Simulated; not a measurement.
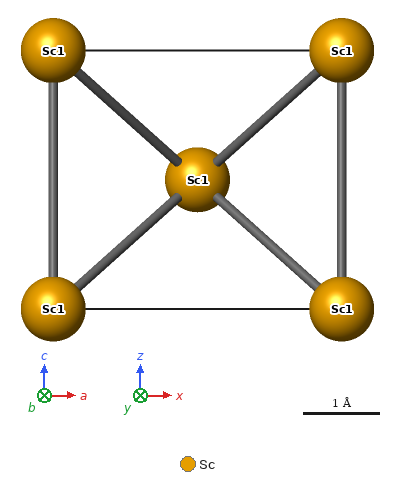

Energy scan for solid Sc (I4/mmm), in which the cell is strained along x alone, with the atoms kept at their fractional coordinates. x, y and z are the Cartesian axes of the input. The picture shows the reference cell. The picture is a ball-and-stick view of the conventional cell (2 times the calculation's cell), seen along the b axis. Lengths and directions refer to the drawn axes.

Method: DFT r2SCAN, scalar-relativistic, plane waves, PAW. Settings: plane-wave cutoff 500 eV; k-point mesh 18 × 18 × 18; occupations gaussian; smearing width 0.15 eV; no spin polarisation. Energies (free energies at the smearing named) are counted from the cell as listed in its source, which wasn't relaxed.

Input file:
```yaml
crystal:
  lattice:
    - [-1.9172054859, 1.9172054859, 1.717603]
    - [1.9172054859, -1.9172054859, 1.717603]
    - [1.9172054859, 1.9172054859, -1.717603]
  atoms:
    - { symbol: Sc, position: [0.0, 0.0, 0.0] }
basis:
  ecutwfc: 500
kpoints:
  mp_grid: { grid: [18, 18, 18] }
hamiltonian:
  xc: r2scan
scf:
  occupations: { method: gaussian, width: 0.15 }
output:
  forces: true
  stress: true
  eigenvalues: true
```

### What energies does the calculation give (the strain: −0.020, −0.010, 0.000, 0.005, 0.015)?

| strain | energy change (meV/atom) |
| --- | --- |
| −0.020 | −1.97 |
| −0.010 | −1.44 |
| 0.000 | 0.00 |
| 0.005 | 1.04 |
| 0.015 | 3.74 |

Of the computed points the lowest is at the strain −0.02, −1.97 meV/atom. The energy is still falling at the end of the range, so the minimum along this coordinate lies there or beyond. The curvature at zero strain, (1/V) d²E/dε², is about 54 GPa; it is C₁₁ with clamped ions. The distortion takes the space group from I4/mmm to Immm. At the strain −0.02 the cell of the drawing goes a 3.834 → 3.758 Å.

Timing: 5 of the runs behind this (r2SCAN single point) took 21 to 37 s of wall time each (median 36 s), on one thread (processor not recorded). The program was a development build.
